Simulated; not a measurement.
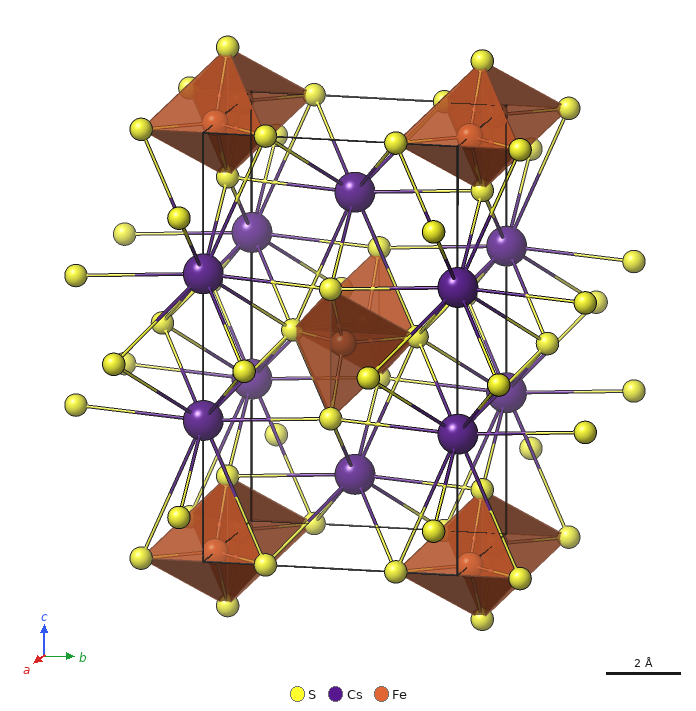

We look at a polyhedral model of the crystal slightly off an axis. The parallelepiped is the conventional unit cell. Some neighbours outside the box are added.

The composition is CsFeS₂.

Describe the environment of the Fe atoms.

Four S in a tetrahedral arrangement at about 2.2 to 2.3 Å. Some metal-metal contacts may not be counted.

Describe the connectivity.

With all bonds counted the structure is a three-dimensional framework. Leaving out the bonds to Cs, what remains is FeS2 chains along [100].

Describe the polyhedral units and how they are joined.

The polyhedra are FeS4 tetrahedra; they share edges.

Starting structure: a structure as deposited in the Crystallography Open Database. It was run through an electronic-structure code as a DFT input.

At this level of theory the cell isn't at rest (compressed, at 7 GPa and forces up to 2.3 eV/Å), so its distances can differ from those at equilibrium, the more so the softer the solid.

Run time: the run behind this (8 atoms in its input) took 58 s of wall time on 2 threads of Arm Neoverse V1, with a peak memory of 1.2 GiB. The host was shared, and the program was a development build.
